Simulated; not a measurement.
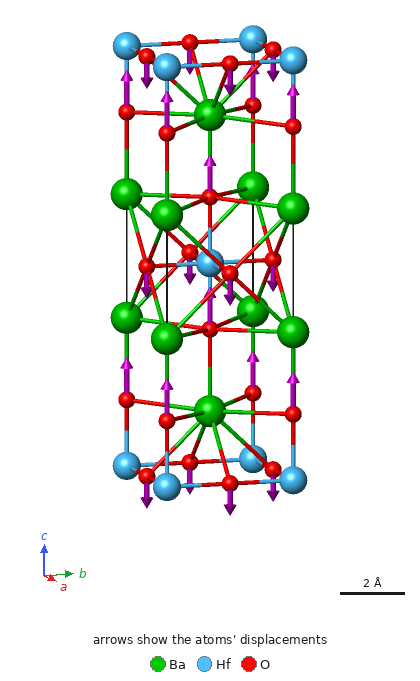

One vibrational mode of solid Ba₂HfO₄ at the zone centre. The purple arrows give the relative displacements of the atoms. Style: ball-and-stick. Shown: the conventional cell (2 times the calculation's cell), slightly off an axis. Lengths and directions refer to the drawn axes.

Computed with DFT PBEsol, scalar-relativistic, plane waves, PAW.

The input:
```yaml
crystal:
  lattice:
    - [-2.0737995748, 2.0737995748, 6.6655201051]
    - [2.0737995748, -2.0737995748, 6.6655201051]
    - [2.0737995748, 2.0737995748, -6.6655201051]
  atoms:
    - { symbol: Ba, position: [0.3526463845, 0.3526463845, 0.0] }
    - { symbol: Ba, position: [0.6473536155, 0.6473536155, 0.0] }
    - { symbol: Hf, position: [0.0, 0.0, 0.0] }
    - { symbol: O, position: [0.5, 0.0, 0.5] }
    - { symbol: O, position: [0.0, 0.5, 0.5] }
    - { symbol: O, position: [0.1573764555, 0.1573764555, 0.0] }
    - { symbol: O, position: [0.8426235445, 0.8426235445, 0.0] }
basis:
  ecutwfc: 420
kpoints:
  mp_grid: { grid: [8, 8, 8] }
hamiltonian:
  xc: pbesol
scf:
  occupations: { method: gaussian, width: 0.05 }
output:
  eigenvalues: true
phonons:
  method: fd
  supercell: [1, 1, 1]
  amplitude: 0.02
  eigenvectors: true
  dielectric: false
```

Command:
```bash
dft run input.yaml --threads 2 --pin off --max-ram 5120MiB --backend cpu --events-out ev --progress --plain --runs-dir out
```

Frequencies are those without the non-analytic (LO–TO) term.

### What mode is this, and where does it lie in the spectrum?

This is the A₂u mode at 53.9 meV, optical level 10 of 12, counted from below, infrared-active by symmetry. The Ba and Hf atoms hardly move; the O (4e) sublattice moves against the O (4c) sublattice, along c; it stretches the Hf–O bonds (2.10 Å).

Cost: the PBEsol phonon run behind this took 2.1 min on 2 threads of Intel Xeon 6975P-C (Granite Rapids), with a peak memory of 0.98 GiB. The host was shared, so the time is rough. The program was a development build.
